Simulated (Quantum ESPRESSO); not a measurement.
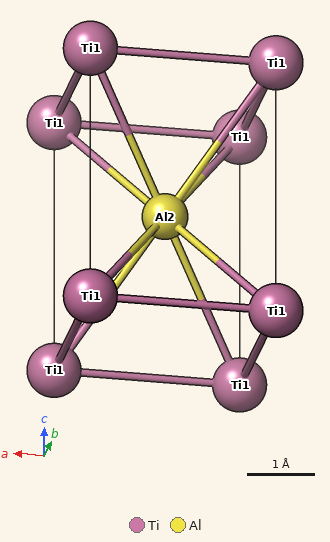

*The structure as given in the input (ball-and-stick view of the cell of the calculation, seen at an oblique angle; atoms are numbered from 1 in the order of the input). An atom can appear more than once, as a periodic image.*

Near neighbours in the periodic cell (some may lie outside the picture): Ti has 8 Al at 2.85 Å and 4 Ti at 2.84 Å; Al has 4 Al at 2.84 Å and 8 Ti at 2.85 Å.

## Run report: TiAl, single-point calculation (part 1 of 2)

- system: TiAl (2 atoms in the cell)
- method: Kohn-Sham DFT of a periodic cell, PBEsol, GBRV 1.5 PBEsol, no spin polarisation (Quantum ESPRESSO 7.5)

The structure derives from an entry of the Crystallography Open Database.

## Input file
```
&CONTROL
  calculation = 'scf'
  prefix = 'pwscf'
  outdir = './tmp'
  pseudo_dir = './pseudo'
  tprnfor = .true.
  tstress = .true.
  disk_io = 'low'
/
&SYSTEM
  ibrav = 0
  celldm(1) = 8
  nat = 2
  ntyp = 2
  ecutwfc = 45
  ecutrho = 360
  nbnd = 13
  occupations = 'smearing'
  smearing = 'fd'
  degauss = 0.00367493
/
&ELECTRONS
  conv_thr = 4d-10
  electron_maxstep = 120
  mixing_beta = 0.5
/
ATOMIC_SPECIES
Ti    47.8670 ti_pbesol_v1.4.uspp.F.UPF
Al    26.9815 al_pbesol_v1.uspp.F.UPF
CELL_PARAMETERS alat
  0.6702149916751   0.0000000000000   0.0000000000000
  0.0000000000000   0.6702149916751   0.0000000000000
  0.0000000000000   0.0000000000000   0.9588234140586
ATOMIC_POSITIONS crystal
Ti     0.0000000000    0.0000000000    0.0000000000
Al     0.5000000000    0.5000000000    0.5000000000
K_POINTS automatic
9 9 7 0 0 0
```

## File pp_density.in
```
&INPUTPP
  prefix = 'pwscf'
  outdir = './tmp'
  filplot = 'density.dat'
  plot_num = 0
/
&PLOT
  nfile = 1
  filepp(1) = 'density.dat'
  iflag = 3
  output_format = 6
  fileout = 'density.cube'
/
```

## File pp_potential.in
```
&INPUTPP
  prefix = 'pwscf'
  outdir = './tmp'
  filplot = 'potential.dat'
  plot_num = 11
/
&PLOT
  nfile = 1
  filepp(1) = 'potential.dat'
  iflag = 3
  output_format = 6
  fileout = 'potential.cube'
/
```

Machine: 2 threads of Arm Neoverse V2, 24 GiB of memory available, shared host.

Command:
```bash
OMP_NUM_THREADS=1 mpirun -n 2 pw.x -nk 2 -in pw.in > pw.out
OMP_NUM_THREADS=1 mpirun -n 1 pp.x -in pp_density.in > pp_density.out
OMP_NUM_THREADS=1 mpirun -n 1 pp.x -in pp_potential.in > pp_potential.out
```

## Output
```
This program is part of the open-source Quantum ESPRESSO suite
     for quantum simulation of materials; please cite
         "P. Giannozzi et al., J. Phys.:Condens. Matter 21 395502 (2009);
         "P. Giannozzi et al., J. Phys.:Condens. Matter 29 465901 (2017);
         "P. Giannozzi et al., J. Chem. Phys. 152 154105 (2020);
          URL
     in publications or presentations arising from this work. More details at

     Message from routine setup:
     using ibrav=0 with symmetry is DISCOURAGED, use correct ibrav instead

     K-points division:     npool     =       2
     Subspace diagonalization in iterative solution of the eigenvalue problem:
     a serial algorithm will be used

     G-vector sticks info
     --------------------
     sticks:   dense  smooth     PW     G-vecs:    dense   smooth      PW
     Sum         829     421    137                25411     9005    1579

     Using Slab Decomposition

     bravais-lattice index     =            0
     lattice parameter (alat)  =       8.0000  a.u.
     unit-cell volume          =     220.5144 (a.u.)^3
     number of atoms/cell      =            2
     number of atomic types    =            2
     number of electrons       =        15.00
     number of Kohn-Sham states=           13
     kinetic-energy cutoff     =      45.0000  Ry
     charge density cutoff     =     360.0000  Ry
     scf convergence threshold =      4.0E-10
     mixing beta               =       0.5000
     number of iterations used =            8  plain     mixing
     Exchange-correlation= SLA  PW   PSX  PSC
                           (   1   4  10   8   0   0   0)

     celldm(1)=   8.000000  celldm(2)=   0.000000  celldm(3)=   0.000000
     celldm(4)=   0.000000  celldm(5)=   0.000000  celldm(6)=   0.000000

     crystal axes: (cart. coord. in units of alat)
               a(1) = (   0.670215   0.000000   0.000000 )
               a(2) = (   0.000000   0.670215   0.000000 )
               a(3) = (   0.000000   0.000000   0.958823 )

     reciprocal axes: (cart. coord. in units 2 pi/alat)
               b(1) = (  1.492059  0.000000  0.000000 )
               b(2) = (  0.000000  1.492059  0.000000 )
               b(3) = (  0.000000  0.000000  1.042945 )

     PseudoPot. # 1 for Ti read from file:
     ti_pbesol_v1.4.uspp.F.UPF
     Pseudo is Ultrasoft + core correction, Zval = 12.0
     Generated by new atomic code, or converted to UPF format
     Using radial grid of  851 points,  6 beta functions with:
                l(1) =   0
                l(2) =   0
                l(3) =   1
                l(4) =   1
                l(5) =   2
                l(6) =   2
     Q(r) pseudized with  6 coefficients,  rinner =    1.000   1.000   1.000
                                                       1.000   1.000

     PseudoPot. # 2 for Al read from file:
     al_pbesol_v1.uspp.F.UPF
     Pseudo is Ultrasoft + core correction, Zval =  3.0
     Generated by new atomic code, or converted to UPF format
     Using radial grid of  893 points,  3 beta functions with:
                l(1) =   0
                l(2) =   1
                l(3) =   2
     Q(r) pseudized with  8 coefficients,  rinner =    0.900   0.900   0.900
                                                       0.900   0.900

     atomic species   valence    mass     pseudopotential
     Ti               12.00    47.86700     Ti( 1.00)
     Al                3.00    26.98150     Al( 1.00)

     16 Sym. Ops., with inversion, found

   Cartesian axes

     site n.     atom                  positions (alat units)
         1        Ti     tau(   1) = (   0.0000000   0.0000000   0.0000000  )
         2        Al     tau(   2) = (   0.3351075   0.3351075   0.4794117  )

     number of k points=    60  Fermi-Dirac smearing, width (Ry)=  0.0037
                       cart. coord. in units 2pi/alat
        k(    1) = (   0.0000000   0.0000000   0.0000000), wk =   0.0035273
        k(    2) = (   0.0000000   0.0000000   0.1489921), wk =   0.0070547
        k(    3) = (   0.0000000   0.0000000   0.2979843), wk =   0.0070547
        k(    4) = (   0.0000000   0.0000000   0.4469764), wk =   0.0070547
        k(    5) = (   0.0000000   0.1657843   0.0000000), wk =   0.0141093
        k(    6) = (   0.0000000   0.1657843   0.1489921), wk =   0.0282187
        k(    7) = (   0.0000000   0.1657843   0.2979843), wk =   0.0282187
        k(    8) = (   0.0000000   0.1657843   0.4469764), wk =   0.0282187
        k(    9) = (   0.0000000   0.3315686   0.0000000), wk =   0.0141093
        k(   10) = (   0.0000000   0.3315686   0.1489921), wk =   0.0282187
        k(   11) = (   0.0000000   0.3315686   0.2979843), wk =   0.0282187
        k(   12) = (   0.0000000   0.3315686   0.4469764), wk =   0.0282187
        k(   13) = (   0.0000000   0.4973528   0.0000000), wk =   0.0141093
        k(   14) = (   0.0000000   0.4973528   0.1489921), wk =   0.0282187
        k(   15) = (   0.0000000   0.4973528   0.2979843), wk =   0.0282187
        k(   16) = (   0.0000000   0.4973528   0.4469764), wk =   0.0282187
        k(   17) = (   0.0000000   0.6631371   0.0000000), wk =   0.0141093
        k(   18) = (   0.0000000   0.6631371   0.1489921), wk =   0.0282187
        k(   19) = (   0.0000000   0.6631371   0.2979843), wk =   0.0282187
        k(   20) = (   0.0000000   0.6631371   0.4469764), wk =   0.0282187
        k(   21) = (   0.1657843   0.1657843   0.0000000), wk =   0.0141093
        k(   22) = (   0.1657843   0.1657843   0.1489921), wk =   0.0282187
        k(   23) = (   0.1657843   0.1657843   0.2979843), wk =   0.0282187
        k(   24) = (   0.1657843   0.1657843   0.4469764), wk =   0.0282187
        k(   25) = (   0.1657843   0.3315686   0.0000000), wk =   0.0282187
        k(   26) = (   0.1657843   0.3315686   0.1489921), wk =   0.0564374
        k(   27) = (   0.1657843   0.3315686   0.2979843), wk =   0.0564374
        k(   28) = (   0.1657843   0.3315686   0.4469764), wk =   0.0564374
        k(   29) = (   0.1657843   0.4973528   0.0000000), wk =   0.0282187
        k(   30) = (   0.1657843   0.4973528   0.1489921), wk =   0.0564374
        k(   31) = (   0.1657843   0.4973528   0.2979843), wk =   0.0564374
        k(   32) = (   0.1657843   0.4973528   0.4469764), wk =   0.0564374
        k(   33) = (   0.1657843   0.6631371   0.0000000), wk =   0.0282187
        k(   34) = (   0.1657843   0.6631371   0.1489921), wk =   0.0564374
        k(   35) = (   0.1657843   0.6631371   0.2979843), wk =   0.0564374
        k(   36) = (   0.1657843   0.6631371   0.4469764), wk =   0.0564374
        k(   37) = (   0.3315686   0.3315686   0.0000000), wk =   0.0141093
        k(   38) = (   0.3315686   0.3315686   0.1489921), wk =   0.0282187
        k(   39) = (   0.3315686   0.3315686   0.2979843), wk =   0.0282187
        k(   40) = (   0.3315686   0.3315686   0.4469764), wk =   0.0282187
        k(   41) = (   0.3315686   0.4973528   0.0000000), wk =   0.0282187
        k(   42) = (   0.3315686   0.4973528   0.1489921), wk =   0.0564374
        k(   43) = (   0.3315686   0.4973528   0.2979843), wk =   0.0564374
        k(   44) = (   0.3315686   0.4973528   0.4469764), wk =   0.0564374
        k(   45) = (   0.3315686   0.6631371   0.0000000), wk =   0.0282187
        k(   46) = (   0.3315686   0.6631371   0.1489921), wk =   0.0564374
        k(   47) = (   0.3315686   0.6631371   0.2979843), wk =   0.0564374
        k(   48) = (   0.3315686   0.6631371   0.4469764), wk =   0.0564374
        k(   49) = (   0.4973528   0.4973528   0.0000000), wk =   0.0141093
        k(   50) = (   0.4973528   0.4973528   0.1489921), wk =   0.0282187
        k(   51) = (   0.4973528   0.4973528   0.2979843), wk =   0.0282187
        k(   52) = (   0.4973528   0.4973528   0.4469764), wk =   0.0282187
        k(   53) = (   0.4973528   0.6631371   0.0000000), wk =   0.0282187
        k(   54) = (   0.4973528   0.6631371   0.1489921), wk =   0.0564374
        k(   55) = (   0.4973528   0.6631371   0.2979843), wk =   0.0564374
        k(   56) = (   0.4973528   0.6631371   0.4469764), wk =   0.0564374
        k(   57) = (   0.6631371   0.6631371   0.0000000), wk =   0.0141093
        k(   58) = (   0.6631371   0.6631371   0.1489921), wk =   0.0282187
        k(   59) = (   0.6631371   0.6631371   0.2979843), wk =   0.0282187
        k(   60) = (   0.6631371   0.6631371   0.4469764), wk =   0.0282187

     Dense  grid:    25411 G-vectors     FFT dimensions: (  36,  36,  48)

     Smooth grid:     9005 G-vectors     FFT dimensions: (  24,  24,  36)

     Check: negative core charge=   -0.000008

     Initial potential from superposition of free atoms

     starting charge      13.9976, renormalised to      15.0000

     negative rho (up, down):  7.780E-04 0.000E+00
     Starting wfcs are   14 randomized atomic wfcs

     Self-consistent Calculation

     iteration #  1     ecut=    45.00 Ry     beta= 0.50
     Davidson diagonalization with overlap
     ethr =  1.00E-02,  avg # of iterations =  3.9

     negative rho (up, down):  1.058E-03 0.000E+00

     total energy              =    -125.66575245 Ry
     estimated scf accuracy    <       0.54264754 Ry

     iteration #  2     ecut=    45.00 Ry     beta= 0.50
     Davidson diagonalization with overlap
     ethr =  3.62E-03,  avg # of iterations =  3.2

     negative rho (up, down):  6.577E-04 0.000E+00

     total energy              =    -125.74962958 Ry
     estimated scf accuracy    <       0.63527677 Ry

     iteration #  3     ecut=    45.00 Ry     beta= 0.50
     Davidson diagonalization with overlap
     ethr =  3.62E-03,  avg # of iterations =  1.6

     negative rho (up, down):  5.960E-04 0.000E+00

     total energy              =    -125.86662131 Ry
     estimated scf accuracy    <       0.01287438 Ry

     iteration #  4     ecut=    45.00 Ry     beta= 0.50
     Davidson diagonalization with overlap
     ethr =  8.58E-05,  avg # of iterations =  2.6

     negative rho (up, down):  5.648E-04 0.000E+00

     total energy              =    -125.86965510 Ry
     estimated scf accuracy    <       0.00016905 Ry

     iteration #  5     ecut=    45.00 Ry     beta= 0.50
     Davidson diagonalization with overlap
     ethr =  1.13E-06,  avg # of iterations =  4.5

     negative rho (up, down):  5.528E-04 0.000E+00

     total energy              =    -125.86968310 Ry
     estimated scf accuracy    <       0.00002408 Ry

     iteration #  6     ecut=    45.00 Ry     beta= 0.50
     Davidson diagonalization with overlap
     ethr =  1.61E-07,  avg # of iterations =  2.0

     negative rho (up, down):  5.519E-04 0.000E+00

     total energy              =    -125.86968618 Ry
     estimated scf accuracy    <       0.00000328 Ry

     iteration #  7     ecut=    45.00 Ry     beta= 0.50
     Davidson diagonalization with overlap
     ethr =  2.19E-08,  avg # of iterations =  2.0

     negative rho (up, down):  5.516E-04 0.000E+00

     total energy              =    -125.86968693 Ry
     estimated scf accuracy    <       0.00000027 Ry

     iteration #  8     ecut=    45.00 Ry     beta= 0.50
     Davidson diagonalization with overlap
     ethr =  1.82E-09,  avg # of iterations =  1.6

     negative rho (up, down):  5.516E-04 0.000E+00

     total energy              =    -125.86968699 Ry
     estimated scf accuracy    <       0.00000003 Ry

     iteration #  9     ecut=    45.00 Ry     beta= 0.50
     Davidson diagonalization with overlap
     ethr =  1.79E-10,  avg # of iterations =  1.6

     negative rho (up, down):  5.516E-04 0.000E+00

     total energy              =    -125.86968700 Ry
     estimated scf accuracy    <          7.8E-10 Ry

     iteration # 10     ecut=    45.00 Ry     beta= 0.50
     Davidson diagonalization with overlap
     ethr =  5.20E-12,  avg # of iterations =  1.9

     negative rho (up, down):  5.516E-04 0.000E+00

     End of self-consistent calculation

          k = 0.0000 0.0000 0.0000 (  1101 PWs)   bands (ev):

   -45.6169 -22.1116 -21.6858 -21.6858   1.7625   8.9392   9.9548  10.4753
    12.9094  12.9094  14.0077  16.9808  18.9572

          k = 0.0000 0.0000 0.1490 (  1109 PWs)   bands (ev):

   -45.6168 -22.1150 -21.6856 -21.6856   1.9501   8.1804   9.9857  10.8139
    12.8320  12.8320  14.0104  17.5995  19.2620

          k = 0.0000 0.0000 0.2980 (  1128 PWs)   bands (ev):

   -45.6165 -22.1226 -21.6853 -21.6853   2.4735   6.8449  10.0570  11.2016
    12.6709  12.6709  14.0163  18.9816  19.1208

          k = 0.0000 0.0000 0.4470 (  1132 PWs)   bands (ev):

   -45.6163 -22.1286 -21.6851 -21.6851   3.1205   5.7177  10.1165  11.4141
    12.5524  12.5524  14.0210  18.7543  20.0776

          k = 0.0000 0.1658 0.0000 (  1113 PWs)   bands (ev):

   -45.6104 -22.1051 -21.7413 -21.6810   2.0030   9.1278  10.0337  10.2625
    12.9488  13.1833  13.7789  16.6899  17.0645

          k = 0.0000 0.1658 0.1490 (  1118 PWs)   bands (ev):

   -45.6102 -22.1083 -21.7411 -21.6809   2.1855   8.3525  10.0712  10.6499
    12.8743  12.9650  13.7857  16.9756  17.6871

          k = 0.0000 0.1658 0.2980 (  1121 PWs)   bands (ev):

   -45.6100 -22.1157 -21.7407 -21.6806   2.6918   7.0530  10.1607  11.1057
    12.5312  12.7198  13.7988  17.4524  19.1547

          k = 0.0000 0.1658 0.4470 (  1128 PWs)   bands (ev):

   -45.6098 -22.1215 -21.7404 -21.6804   3.3064   5.9730  10.2384  11.4590
    12.1385  12.6062  13.8080  17.7682  20.1368

          k = 0.0000 0.3316 0.0000 (  1121 PWs)   bands (ev):

   -45.5938 -22.0884 -21.8800 -21.6689   2.7097   9.5595   9.8138  10.0269
    13.0503  13.2725  13.8672  14.6749  16.9555

          k = 0.0000 0.3316 0.1490 (  1125 PWs)   bands (ev):

   -45.5937 -22.0914 -21.8798 -21.6688   2.8762   8.7509  10.0085  10.3528
    12.9823  13.2862  13.3229  14.9920  17.8270

          k = 0.0000 0.3316 0.2980 (  1126 PWs)   bands (ev):

   -45.5934 -22.0982 -21.8791 -21.6685   3.3293   7.6126  10.2305  10.6584
    12.4865  12.8459  13.3078  15.6608  19.4082

          k = 0.0000 0.3316 0.4470 (  1125 PWs)   bands (ev):

   -45.5932 -22.1036 -21.8786 -21.6683   3.8489   6.6948  10.4726  10.8363
    11.8826  12.7460  13.3218  16.2626  19.3407
```

The PBEsol single point behind this (2 atoms in its input) took 9.3 s on 2 MPI ranks of Arm Neoverse V2. The machine was shared with other jobs, which can slow a run.
